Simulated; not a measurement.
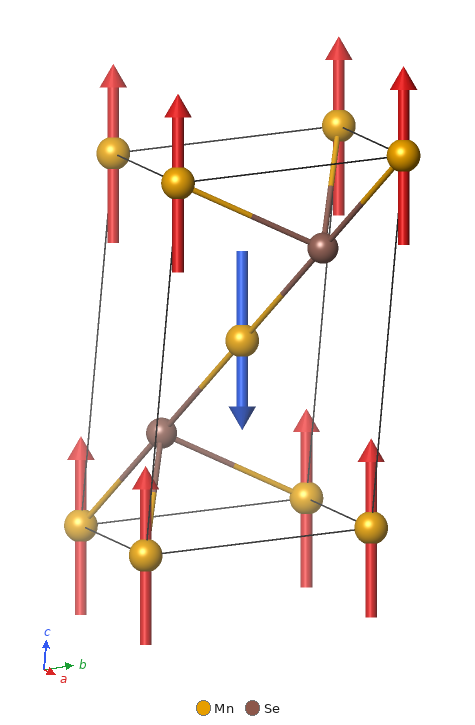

This ball-and-stick model is shown slightly off an axis. The wireframe shows the cell (the run's own, in a reduced setting). Arrows are the site magnetic moments above 0.25 μB (those induced on non-metal atoms are left out); longer means larger, and red and blue are up and down (without spin-orbit coupling the axis itself is arbitrary).

This is the state reached for MnSe. Computational set-up: DFT PBE, scalar-relativistic, plane waves, PAW, plane waves up to 420 eV, k-points about 0.20 Å⁻¹ apart, Gaussian smearing of 0.05 eV, collinear spins.

**How are the moments ordered?**

Antiferromagnetic (within this cell). Site moments: 1 Mn +4.2 μB and 1 Mn −4.2 μB. The net spin moment of the whole cell is 0.0 μB.

Provenance: a structure as deposited in the Crystallography Open Database. Earlier steps of the study may have refined or changed the cell and positions. It was the input of a calculation with the program.

Time and hardware: the PBE single point behind this (4 atoms in its input) took 9.1 s (wall time) on 4 threads of Intel Xeon Platinum 8259CL (Skylake/Cascade Lake), with a peak memory of 0.69 GiB. The host was shared, so the time is rough. The program was a development build.
